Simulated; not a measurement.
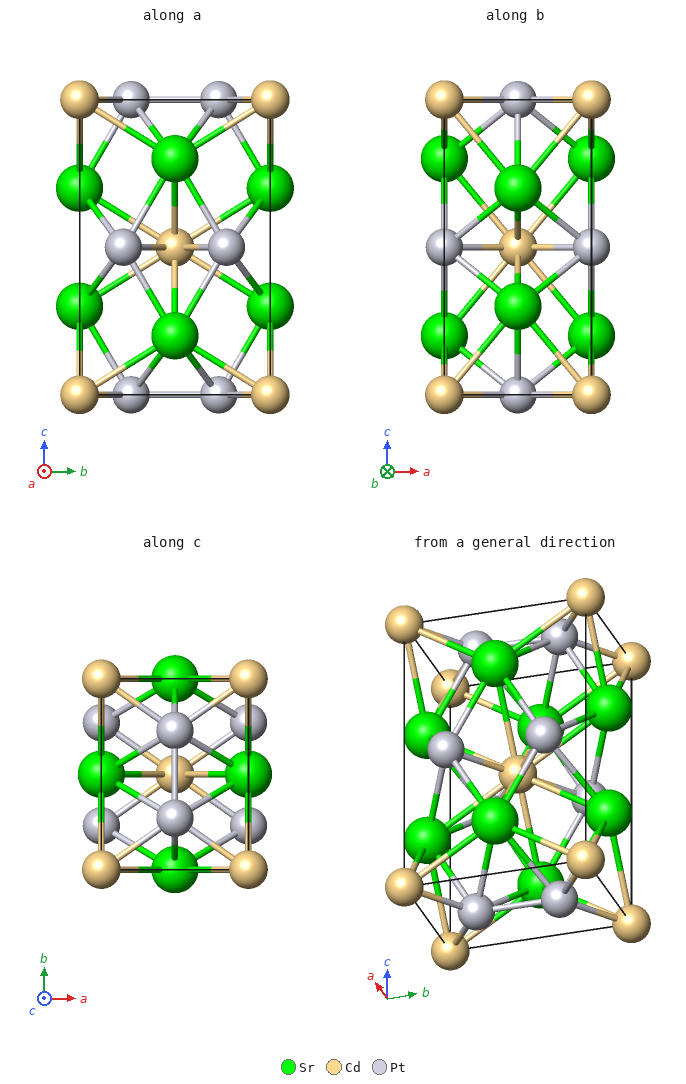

Shown here is a ball-and-stick view of the crystal, taken along the a axis, along the b axis, along the c axis and from a general direction. Atoms at the boundary of the conventional unit cell (the box) are drawn once for each face, edge or corner they touch.

The box has a = 4.526 Å, b = 5.869 Å, c = 9.082 Å, α = 90.00°, β = 90.00°, γ = 90.00°.

Question: What composition does the cell have?

Answer: Sr₂CdPt₂. The cell holds 4 Sr, 2 Cd, 4 Pt, counting shared atoms by their share.

Question: What are the crystal system and the lattice centring?

Answer: Body-centred orthorhombic.

Question: Space group?

Answer: Immm (No. 71), with Sr on 4j, Cd on 2a and Pt on 4h.

Question: What lies around Cd?

Answer: Eight Sr and four Pt (about 3.5 Å to Sr, 2.8 Å to Pt).

Question: Is the bonded network molecular, chain-like, layered or three-dimensional?

Answer: The bonds build a three-dimensional framework.

The structure was taken from a measured structure from the Crystallography Open Database. Atoms and cell were optimised with DFT PBEsol, scalar-relativistic, plane waves, PAW.

Run time: the PBEsol cell relaxation behind this (5 atoms in its input) took 5.7 min of wall time on one thread (processor not recorded). The program was a development build.
